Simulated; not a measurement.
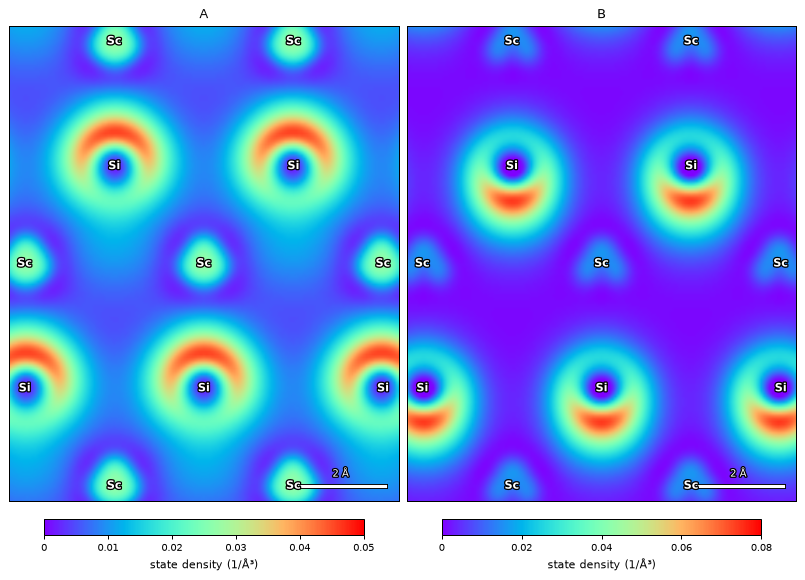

ScSi: densities of the states in two energy windows, on the (001) plane of the conventional cell.

Space group Cmcm. The cell comes from a database of computed structures, not from a measurement.

All numbers below come from DFT r2SCAN, scalar-relativistic, plane waves, PAW.

The plotted fields are those of the smooth pseudo-waves, so they aren't physical inside the PAW spheres.

```cif
data_structure
_symmetry_space_group_name_H-M 'P 1'
_symmetry_Int_Tables_number 1
_cell_length_a 3.9939
_cell_length_b 9.9070
_cell_length_c 3.6674
_cell_angle_alpha 90.000
_cell_angle_beta 90.000
_cell_angle_gamma 90.000
_cell_volume 145.11
loop_
_atom_site_label
_atom_site_type_symbol
_atom_site_fract_x
_atom_site_fract_y
_atom_site_fract_z
_atom_site_occupancy
Sc1 Sc 0.00000 0.86079 0.75000 1
Sc2 Sc 0.50000 0.36079 0.75000 1
Sc3 Sc 0.00000 0.13921 0.25000 1
Sc4 Sc 0.50000 0.63921 0.25000 1
Si1 Si 0.00000 0.58056 0.75000 1
Si2 Si 0.50000 0.08056 0.75000 1
Si3 Si 0.00000 0.41944 0.25000 1
Si4 Si 0.50000 0.91944 0.25000 1
```

> Match the panels to the energy ranges (zero at the Fermi level): −11.7 to −7.8 eV and −7.8 to −3.9 eV.

Panel A: −7.8 to −3.9 eV, the middle third of the occupied valence band, mainly Si 3p (45 %), Si 3s (30 %) and Sc 3d (15 %).
Panel B: −11.7 to −7.8 eV, the lower third of the occupied valence band, mainly Si 3s (60 %), Si 3p (20 %) and Sc 4s (10 %).
The characters are Löwdin shares on a minimal set of atomic orbitals. At the bottom of an sp band the diffuse p orbitals of such a set take a share of s-like charge between the atoms, so the p share there is overstated.

Of two timed runs behind this (inputs of 4 atoms), the shorter needed 27 s of wall time and the longer 74 s, on one thread of Arm Neoverse V2. Launch command: `dft run input.yaml --threads 1 --pin off --max-ram 2560MiB --backend cpu --events-out ev --progress --plain --runs-dir out`. The hosts were shared, and the program was a development build.
